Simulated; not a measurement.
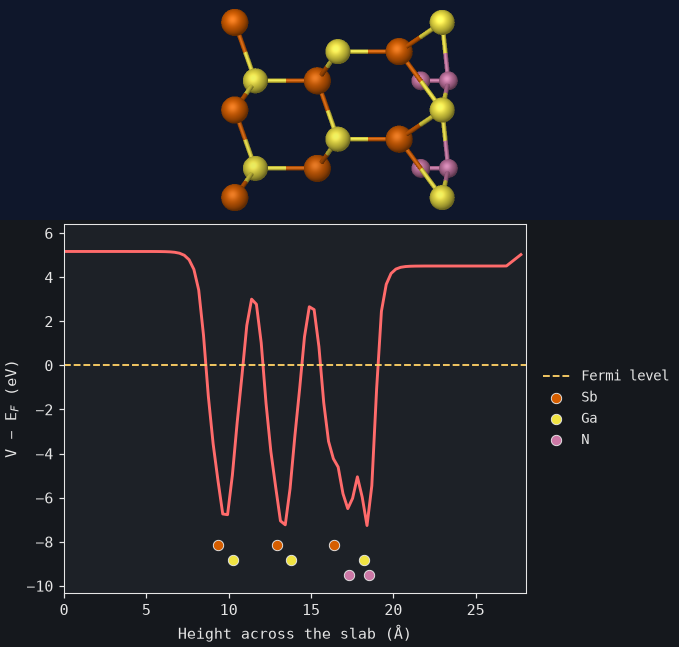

Plane-averaged electrostatic potential energy of an electron across the slab; circles at the bottom mark the heights of the atoms (positions after relaxation). The structure is drawn too.

The input:

```
crystal:
  lattice:
    - [4.3212908977, 0.0, 0.0]
    - [-2.1606454488, 3.7423476945, 0.0]
    - [0.0, 0.0, 28.0387182971]
  atoms:
    - { symbol: Sb, position: [0.0, 0.0, 0.3031522307] }
    - { symbol: Ga, position: [0.3333333333, 0.6666666667, 0.3346115793] }
    - { symbol: Sb, position: [0.3333333333, 0.6666666667, 0.4289896248] }
    - { symbol: Ga, position: [0.6666666667, 0.3333333333, 0.4592675586] }
    - { symbol: Sb, position: [0.6666666667, 0.3333333333, 0.5573047072] }
    - { symbol: Ga, position: [0.0, 0.0, 0.5856787155] }
    - { symbol: "N", position: [0.3333333333, 0.6666666667, 0.5514403459] }
    - { symbol: "N", position: [0.3333333333, 0.6666666667, 0.5906718111] }
basis:
  ecutwfc: 420
kpoints:
  mp_grid: { grid: [9, 9, 1] }
hamiltonian:
  xc: pbesol
scf:
  occupations: { method: gaussian, width: 0.1 }
output:
  forces: true
  eigenvalues: true
  write_density: true
  write_potential: true
  elf: true
  volumetric_format: npy
relax:
  adjacent_minimum: "off"
  f_tol: 0.03
  max_steps: 70
  constraints: [{ sites: [0, 1, 2] }]
efield:
  axis: 3
  dipole_correction: true
  ramp_width: 0.04
```

Launched with:
```bash
dft run input.yaml --threads 2 --pin off --max-ram 5120MiB --backend cpu --events-out ev --progress --plain --runs-dir out
```

> What is the work function?

The work function is 4.50 eV at the right face and 5.16 eV at the left.

> Do the two faces differ, and what does that say about the slab's dipole?

The vacuum level is 0.66 eV higher at the left than at the right, so the slab carries a dipole along its normal; the ramp in the vacuum, at or near the edge of the plot, is the dipole correction that keeps each side flat. Atoms held fixed in the relaxation can make the faces differ, or add to their difference.

> How thick are slab and vacuum?

The outermost atoms are 9.1 Å apart, which leaves 18.9 Å of vacuum in a cell 28.0 Å high.

Timing: the PBEsol relaxation behind this (8 atoms in its input) needed 96 s (wall time) on 2 threads of Intel Xeon 6975P-C (Granite Rapids), with a peak memory of 0.87 GiB. The host was shared, so the time is rough. The program was a development build.
